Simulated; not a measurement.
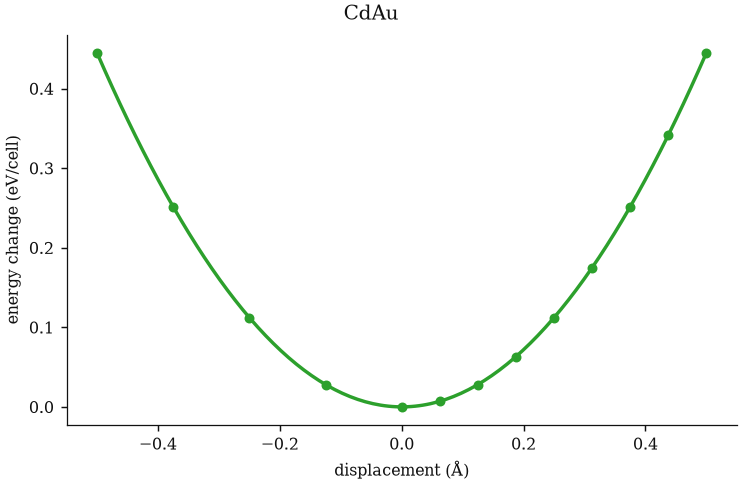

The plot gives the computed energy change against displacement for CdAu, space group Pm-3m (No. 221).

Structure:
```xyz
2
Lattice="3.3400 0.0000 0.0000 0.0000 3.3400 0.0000 0.0000 0.0000 3.3400" Properties=species:S:1:pos:R:3 pbc="T T T"
Cd    1.6700    1.6700    1.6700
Au    0.0000    0.0000    0.0000
```

Method: all atoms of one element of a crystal moved along a line, all else fixed, by plane-wave density functional theory with PAW datasets, free energies less that of the undisturbed cell, pressure positive in compression; scalar-relativistic. Level: r2SCAN, no spin polarisation.

- wave cutoff: 500 eV
- k mesh: 14×14×14
- occupations: Gaussian
- smearing width: 0.15 eV
- k shift: (0, 0, 0) (mesh steps)
- start: as given
- moved element: Au
- direction: (0, 0, 1) (Cartesian unit vector)

The points at displacement −0.375, −0.125, 0.25 and 0.5 follow from computed ones by symmetry.

From this curve and the settings, what does the calculation give for the force along the direction (sum over moved atoms) and pressure at the same points?

The force along the direction (sum over moved atoms) falls from 1.76 eV/Å at displacement −0.5000 Å to −1.76 eV/Å at 0.5000 Å, and changes sign near 0.00 Å. The pressure goes from 11.6 GPa at displacement −0.5000 Å to 11.6 GPa at 0.5000 Å, not monotonically, with a low of 1.2 GPa at 0.0000 Å.

```csv
displacement (Å),force along the direction (sum over moved atoms) (eV/Å),pressure (GPa)
-0.5000,1.76,11.6
-0.3750,1.33,7.2
-0.2500,0.89,3.9
-0.1250,0.45,1.9
0.0000,0.00,1.2
0.0625,-0.23,1.4
0.1250,-0.45,1.9
0.1875,-0.67,2.7
0.2500,-0.89,3.9
0.3125,-1.11,5.4
0.3750,-1.33,7.2
0.4375,-1.55,9.3
0.5000,-1.76,11.6
```

Keep in mind: reference crystal is not relaxed.

Run times: 9 of the runs behind this (r2SCAN single point; inputs of 2 atoms) took 22 to 92 s of wall time each (median 66 s), on one thread of Arm Neoverse V1. Launch command: `dft run input.yaml --threads 1 --pin off --max-ram 2560MiB --backend cpu --events-out ev --progress --plain --runs-dir out`. The hosts were shared, so the times are rough. The program was a development build.
